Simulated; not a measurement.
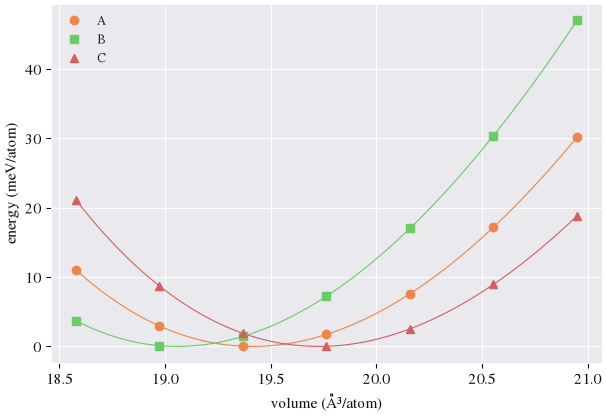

The picture above shows the energy against volume, with one curve for each functional, for As (space group Pm-3m). The labels are replaced by letters. In alphabetical order the cases are: LDA; PBEsol; r2SCAN.

Method: plane-wave DFT, no spin polarisation; energies at scaled volumes of the given cell, shape and fractions fixed, counted from the fit's minimum, third-order Birch-Murnaghan fit. All runs: no spin polarisation.

- k mesh: 10×10×10
- occupations: Fermi–Dirac
- smearing width: 0.05 eV
- potentials: built-in PAW

> Which letter stands for which functional?

A: PBEsol; B: LDA; C: r2SCAN.

Timing: 24 timed runs behind this took 3.1 to 48 s of wall time each (median 5.4 s), on 2 threads of Intel Xeon at 2.5 GHz (Skylake/Cascade Lake). The hosts were shared, and the program was a development build.
